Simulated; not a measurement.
**What a change does: single-point calculation on Ga₂O₃**

System: Ga₂O₃ (C2/m, 10 atoms in the cell).
Method of run 1: DFT, PBE, plane waves, PAW, no spin polarisation.

The structure derives from a Materials Project entry. Text and figures count atoms from 1; the logs count them from 0 in places.

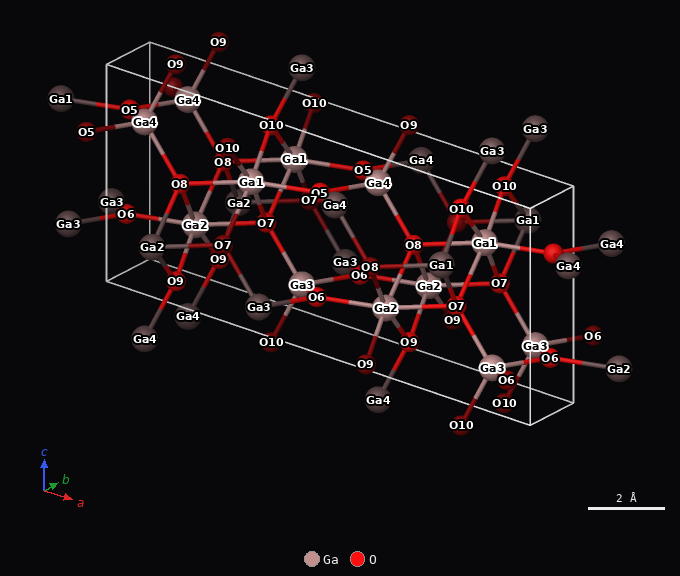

The structure (ball-and-stick view of the cell 2 times as large as that of the calculation, set on its symmetry axes, seen slightly off an axis; neighbours outside the cell are drawn fainter; atoms are numbered from 1 in the order of the input).

## The input, run 1
```yaml
crystal:
  lattice:
    - [6.2270640138, -1.5416333701, 0.0062293264]
    - [6.2270640138, 1.5416333701, 0.0062293264]
    - [-1.397971149, 0.0, 5.7089228514]
  atoms:
    - { symbol: Ga, position: [0.3414968574, 0.3414968574, 0.6858235542] }
    - { symbol: Ga, position: [0.6585031426, 0.6585031426, 0.3141764458] }
    - { symbol: Ga, position: [0.9100739588, 0.9100739588, 0.2052722589] }
    - { symbol: Ga, position: [0.0899260412, 0.0899260412, 0.7947277411] }
    - { symbol: O, position: [0.5039749256, 0.5039749256, 0.743311173] }
    - { symbol: O, position: [0.4960250744, 0.4960250744, 0.256688827] }
    - { symbol: O, position: [0.8263039782, 0.8263039782, 0.4356635088] }
    - { symbol: O, position: [0.1736960218, 0.1736960218, 0.5643364912] }
    - { symbol: O, position: [0.1635085073, 0.1635085073, 0.1092008536] }
    - { symbol: O, position: [0.8364914927, 0.8364914927, 0.8907991464] }
basis:
  ecutwfc: 420
kpoints:
  mp_grid: { grid: [12, 12, 6] }
hamiltonian:
  xc: pbe
scf:
  occupations: { method: gaussian, width: 0.02 }
  algorithm: density_mixing
  n_extra_bands: 4
output:
  forces: true
  eigenvalues: true
  stress: true
```

Launched with:
```bash
dft run input.yaml --threads 8 --pin off --max-ram 16384MiB --backend cpu --events-out ev --progress --plain --runs-dir out
```

Hardware: 8 threads of Arm Neoverse V1, 24 GiB of memory available, shared host.

## Output, shortened to warnings, some set-up lines, iterations and results (run 1)
```
Basis set: ecut = 420 eV, 2141 PW (Γ), FFT grids on a1−a2, a2, a3, exchange–correlation on 48×90×80 points (8 copies of the dense FFT grid, shifted against one another)
Symmetry: 4 space group operations
k-points: 242 of 864
Initial density: superposition of atomic densities (neutral atoms: chi_scale 0, normalization atom), corrected by the library's trained network
[...]
SCF iter   1: F=—  HF=-18540.117351 eV  |F-HF|=—  |Δ(HF+E_count)|=         —  Δρ=1.12e-3  dr2=4.70e-4  ethr=1.77e-3  ⟨swp⟩=6.2  Hψ=42613  notcnv=0
SCF iter   2: F=—  HF=-18540.118526 eV  |F-HF|=—  |Δ(HF+E_count)|=   1.17e-3  Δρ=6.10e-4  dr2=1.68e-4  ethr=5.35e-7  ⟨swp⟩=2.7  Hψ=25617  notcnv=0
SCF iter   3: F=—  HF=-18540.118967 eV  |F-HF|=—  |Δ(HF+E_count)|=   4.42e-4  Δρ=2.34e-4  dr2=4.40e-5  ethr=1.91e-7  ⟨swp⟩=2.0  Hψ=22263  notcnv=0
SCF iter   4: F=—  HF=-18540.119096 eV  |F-HF|=—  |Δ(HF+E_count)|=   1.29e-4  Δρ=6.49e-5  dr2=4.41e-6  ethr=5.00e-8  ⟨swp⟩=2.0  Hψ=22023  notcnv=0
SCF iter   5: F=—  HF=-18540.119099 eV  |F-HF|=—  |Δ(HF+E_count)|=   2.88e-6  Δρ=3.41e-5  dr2=1.29e-6  ethr=5.01e-9  ⟨swp⟩=2.0  Hψ=18922  notcnv=0
SCF iter   6: F=—  HF=-18540.119100 eV  |F-HF|=—  |Δ(HF+E_count)|=   1.95e-7  Δρ=1.74e-5  dr2=2.85e-7  ethr=1.46e-9  ⟨swp⟩=2.0  Hψ=22097  notcnv=0
SCF iter   7: F=-18540.119100 eV  HF=-18540.119100 eV  |F-HF|=8.69e-9  |Δ(HF+E_count)|=   4.88e-8  Δρ=4.58e-6  dr2=1.98e-8  ethr=1.14e-10  ⟨swp⟩=4.2  Hψ=43910  notcnv=0
SCF 1 converged in 7 iterations: F = -18540.119100 eV  dr2 = 1.98e-8
SCF converged after 7 iterations
Free energy (F): -18540.119100 eV
Harris-Foulkes:  -18540.119100 eV  (|F-HF|=8.69e-9)
Internal energy: -18540.119100 eV  (E = F + TS)
E sigma→0 (E₀):  -18540.119100 eV
Fermi energy:    8.565519 eV
--- Per-component energies (eV) ---
  E_band       = -146.303451
  E_kinetic    = 1514.179247
  E_local      = -9271.187435  (includes V_loc(G=0)·N_el)
  E_nonlocal   = 2020.199606
  E_hartree    = 4150.793018
  E_xc         = -710.599258
  E_vxc        = -787.668175  (∫ρ·V_xc dr)
  E_paw        = -8942.040625  (= ΣΔE_a)
  E_vpaw       = -1923.426524  (= ΣTr[D̂ρ^β])
  E_aug_tail   = 0.014300  (compensation charges beyond the density's cutoff)
  E_ewald      = -7301.477953
  E_smearing   = -0.000000  (= −TS)
  E_closure    = -0.000000  (closes the sum)
  Σ components = -18540.119100   (vs F -18540.119100, Δ=0.00e0)
--- Forces (eV/Å), atoms counted from 1 ---
  atom   1  Ga     0.00081497     0.00000000     0.00096693
  atom   2  Ga    -0.00081497     0.00000000    -0.00096693
  atom   3  Ga     0.00149194     0.00000000     0.00016493
  atom   4  Ga    -0.00149194     0.00000000    -0.00016493
  atom   5  O      0.00073658     0.00000000     0.00004953
  atom   6  O     -0.00073658     0.00000000    -0.00004953
  atom   7  O     -0.00040253     0.00000000    -0.00039791
  atom   8  O      0.00040253     0.00000000     0.00039791
  atom   9  O      0.00032764     0.00000000     0.00014264
  atom  10  O     -0.00032764     0.00000000    -0.00014264
  max |Σ_I F_I| component: 5.42e-20 eV/Å
--- Stress (GPa, compression-positive) ---
        0.024422       0.000000      -0.000417
        0.000000       0.023706       0.000000
       -0.000420       0.000000       0.015974
  P = ⅓ Tr σ = 0.0214 GPa (0.214 kbar)
```

For run 2 the input was changed thus:
```diff
+  xc_grid: 2
-  mp_grid: { grid: [12, 12, 6] }
+  mp_grid: { grid: [8, 8, 4] }
+  band_path: { path: [VBM, CBM], npoints: 2 }
-  algorithm: density_mixing
-  n_extra_bands: 4
```

How does run 2 compare with run 1?

The free energy of run 2 is 0.03 meV per atom higher, the joint effect of these numerical settings. The number of SCF iterations is the same. The irreducible k-points go from 242 to 78.

## Output, shortened to warnings, some set-up lines, iterations and results (run 2)
```
Basis set: ecut = 420 eV, 2141 PW (Γ), FFT grids on a1−a2, a2, a3, exchange–correlation on 48×90×80 points (8 copies of the dense FFT grid, shifted against one another)
Symmetry: 4 space group operations
k-points: 78 of 256
Initial density: superposition of atomic densities (neutral atoms: chi_scale 0, normalization atom), corrected by the library's trained network
[...]
SCF iter   1: F=—  HF=-18540.117029 eV  |F-HF|=—  |Δ(HF+E_count)|=         —  Δρ=1.12e-3  dr2=4.79e-4  ethr=1.77e-3  ⟨swp⟩=6.2  Hψ=15408  notcnv=0  defer=8
SCF iter   2: F=—  HF=-18540.118265 eV  |F-HF|=—  |Δ(HF+E_count)|=   1.24e-3  Δρ=6.02e-4  dr2=1.57e-4  ethr=5.44e-7  ⟨swp⟩=2.7  Hψ=8695  notcnv=0  defer=209
SCF iter   3: F=—  HF=-18540.118705 eV  |F-HF|=—  |Δ(HF+E_count)|=   4.40e-4  Δρ=2.15e-4  dr2=3.89e-5  ethr=1.78e-7  ⟨swp⟩=2.0  Hψ=7324  notcnv=0  defer=209
SCF iter   4: F=—  HF=-18540.118834 eV  |F-HF|=—  |Δ(HF+E_count)|=   1.30e-4  Δρ=6.16e-5  dr2=3.78e-6  ethr=4.42e-8  ⟨swp⟩=2.0  Hψ=7152  notcnv=0  defer=209
SCF iter   5: F=—  HF=-18540.118837 eV  |F-HF|=—  |Δ(HF+E_count)|=   2.29e-6  Δρ=2.62e-5  dr2=8.43e-7  ethr=4.30e-9  ⟨swp⟩=2.0  Hψ=5271  notcnv=0  defer=209
SCF iter   6: F=—  HF=-18540.118837 eV  |F-HF|=—  |Δ(HF+E_count)|=   4.82e-7  Δρ=1.66e-5  dr2=2.17e-7  ethr=9.59e-10  ⟨swp⟩=2.0  Hψ=7317  notcnv=0  defer=209
SCF iter   7: F=-18540.118837 eV  HF=-18540.118837 eV  |F-HF|=9.41e-9  |Δ(HF+E_count)|=   1.80e-9  Δρ=3.98e-6  dr2=1.12e-8  ethr=1.14e-10  ⟨swp⟩=8.9  Hψ=17410  notcnv=0
SCF 1 converged in 7 iterations: F = -18540.118837 eV  dr2 = 1.12e-8
NSCF: frozen V_eff on 68 k-points
NSCF: frozen V_eff on 68 k-points
NSCF: frozen V_eff on 68 k-points
NSCF: frozen V_eff on 68 k-points
NSCF: frozen V_eff on 68 k-points
NSCF: frozen V_eff on 53 k-points
NSCF: frozen V_eff on 5 k-points
NSCF: frozen V_eff on 27 k-points
NSCF: frozen V_eff on 19 k-points
NSCF: frozen V_eff on 14 k-points
NSCF: frozen V_eff on 19 k-points
NSCF: frozen V_eff on 20 k-points
NSCF: frozen V_eff on 4 k-points
NSCF: frozen V_eff on 3 k-points
SCF converged after 7 iterations
Free energy (F): -18540.118837 eV
Harris-Foulkes:  -18540.118837 eV  (|F-HF|=9.41e-9)
Internal energy: -18540.118837 eV  (E = F + TS)
E sigma→0 (E₀):  -18540.118837 eV
Fermi energy:    8.562727 eV
--- Per-component energies (eV) ---
  E_band       = -146.299409
  E_kinetic    = 1514.179736
  E_local      = -9271.191100  (includes V_loc(G=0)·N_el)
  E_nonlocal   = 2020.203088
  E_hartree    = 4150.796401
  E_xc         = -710.597809
  E_vxc        = -787.666459  (∫ρ·V_xc dr)
  E_paw        = -8942.045500  (= ΣΔE_a)
  E_vpaw       = -1923.433571  (= ΣTr[D̂ρ^β])
  E_aug_tail   = 0.014301  (compensation charges beyond the density's cutoff)
  E_ewald      = -7301.477953
  E_smearing   = -0.000000  (= −TS)
  E_closure    = 0.000000  (closes the sum)
  Σ components = -18540.118837   (vs F -18540.118837, Δ=0.00e0)
--- Forces (eV/Å), atoms counted from 1 ---
  atom   1  Ga     0.00082279     0.00000000     0.00096719
  atom   2  Ga    -0.00082279     0.00000000    -0.00096719
  atom   3  Ga     0.00153115     0.00000000     0.00014964
  atom   4  Ga    -0.00153115     0.00000000    -0.00014964
  atom   5  O      0.00083514     0.00000000     0.00012384
  atom   6  O     -0.00083514     0.00000000    -0.00012384
  atom   7  O     -0.00043204     0.00000000    -0.00056299
  atom   8  O      0.00043204     0.00000000     0.00056299
  atom   9  O      0.00027784     0.00000000    -0.00001607
  atom  10  O     -0.00027784     0.00000000     0.00001607
  max |Σ_I F_I| component: 1.08e-19 eV/Å
--- Stress (GPa, compression-positive) ---
        0.021544       0.000000      -0.000584
        0.000000       0.018762       0.000000
       -0.000587       0.000000       0.013701
  P = ⅓ Tr σ = 0.0180 GPa (0.180 kbar)
```

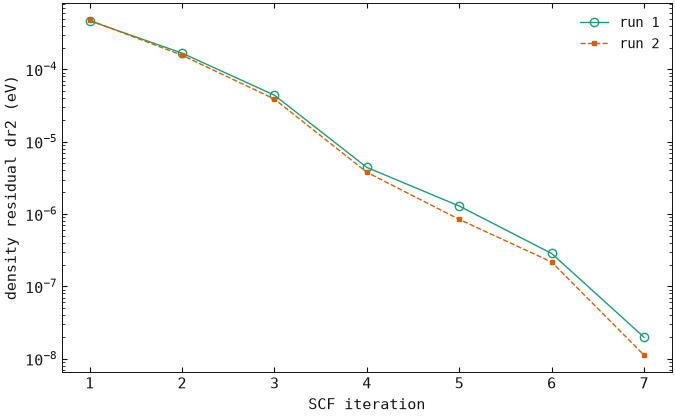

Convergence of the two runs: density residual dr2 against the SCF iteration. Run 1 takes 7 iterations in all, and run 2 takes 7.

## The two runs side by side

```tsv
quantity	run 1	run 2
outcome	converged	converged
free energy per atom (eV)	−1854.0119	−1854.0119
gap on the mesh (eV)	2.01	2.02
pressure (GPa)	0.02	0.02
largest force (eV/Å)	0.002	0.002
SCF iterations	7	7
irreducible k-points	242	78
plane waves at Γ	2141	2141
wall time (shared host)	10 s	14 s
```
